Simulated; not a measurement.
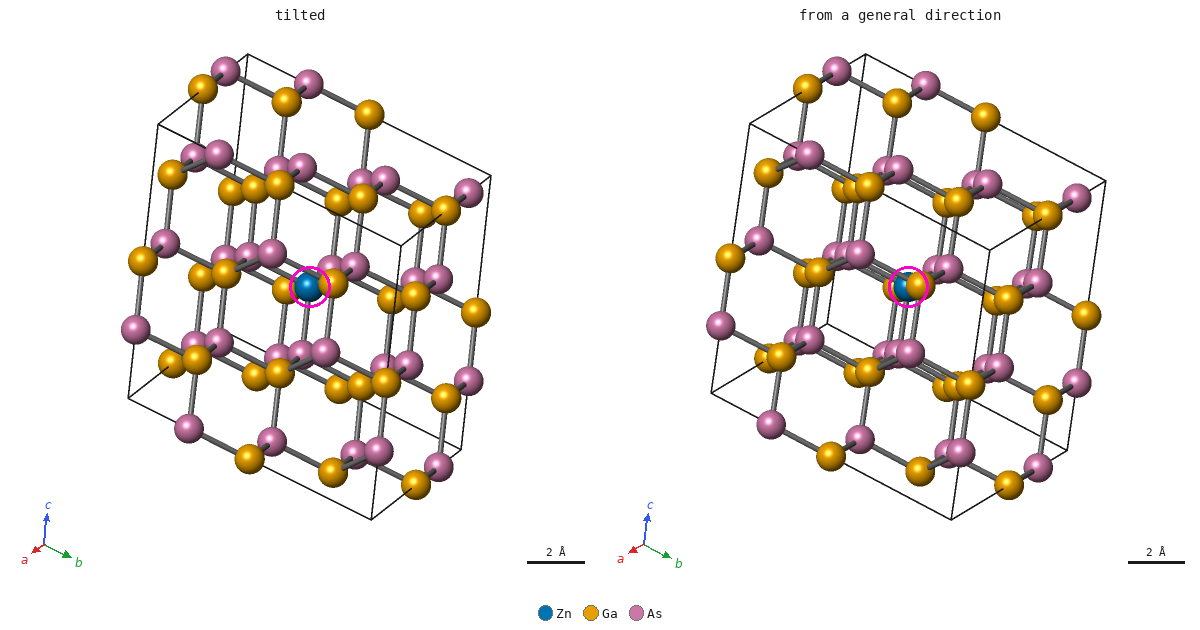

The image is a ball-and-stick drawing of a crystal, viewed slightly off an axis and from a general direction. The parallelepiped is the supercell. The host is GaAs, in a cell of 32 sites, and the cell carries a charge of -1. A ring marks the defect's site.

### Describe the defect.

Zinc on a gallium site (a substitutional impurity). It is bonded to four As in a tetrahedral arrangement at about 2.4 Å.

The atoms were relaxed in the host's cell with the program, DFT PBEsol, scalar-relativistic, plane waves, PAW.

Time and hardware: the PBEsol relaxation behind this (32 atoms in its input) took 55 s on 8 threads of Arm Neoverse N1, with a peak memory of 2.3 GiB. The machine was shared, and the program was a development build.
